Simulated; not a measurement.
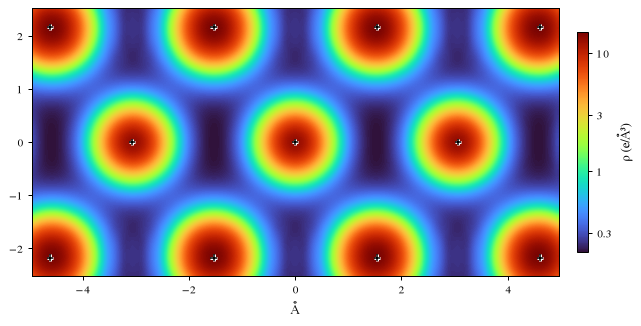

The valence pseudo-density on a plane through atoms (crosses mark nuclei in the plane).

Computed with DFT r2SCAN, scalar-relativistic, plane waves, PAW.

Candidates:
A. TiO2, a = 3.78 Å, b = 3.78 Å, c = 9.39 Å, α = 90.00°, β = 90.00°, γ = 90.00°. Space group I4₁/amd; a structure from a database of computed crystals, not necessarily the ambient phase; changed on purpose from its base cell (strain along c alone, the other axes held, atoms relaxed: -2.0 %); computed pressure about 4 GPa in this cell; computed without spin polarisation.
B. InRh, a = 3.07 Å, b = 3.07 Å, c = 3.07 Å, α = 90.00°, β = 90.00°, γ = 90.00°. Space group Pm-3m; changed on purpose from its base cell (volume × 0.88); computed pressure about 30 GPa in this cell; computed without spin polarisation.
C. P2W, a = 3.18 Å, b = 11.17 Å, c = 4.99 Å, α = 90.00°, β = 90.00°, γ = 90.00°. Space group Cmc2₁.

### Which system is this?

Candidate B: InRh on the (11̄0) plane of the conventional cell, which holds In and Rh. In–Rh (2.66 Å): ρ at the midpoint is about 0.35 e/Å³.

Time and hardware: 3 timed runs behind this (inputs of 2 to 12 atoms) needed 12 s to 9.8 min of wall time each, on one thread of Arm Neoverse V1 or Arm Neoverse V2. The hosts were shared, so the times are rough. The program was a development build.
